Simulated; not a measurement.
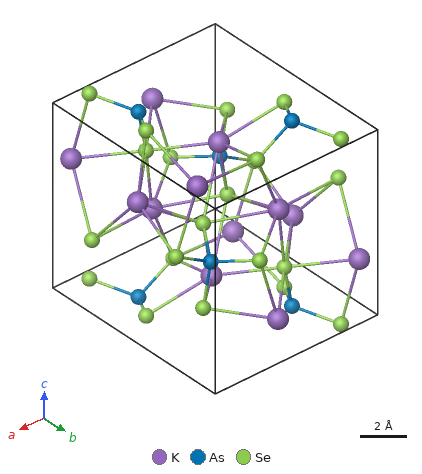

View along [111], drawn as a ball-and-stick model. The wireframe shows the conventional unit cell.

Edges and angles: a = 9.49 Å, b = 10.99 Å, c = 9.91 Å, α = 90.00°, β = 90.00°, γ = 90.00°.

The composition is K3AsSe4.

### What does the coordination shell of As look like?

Four Se in a tetrahedral arrangement at about 2.3 Å.

### How far does the bonding extend?

With all bonds counted the structure is a three-dimensional framework. Leaving out the bonds to K, what remains is separate AsSe4 groups.

It goes back to a structure listed in the Materials Project. Earlier steps of the study may have refined or changed the cell and positions. It was the input of a calculation with the program.

Time and hardware: the run behind this (32 atoms in its input) took 18 min (wall time) on one thread of Arm Neoverse V2. The host was shared, so the time is rough. The program was a development build.
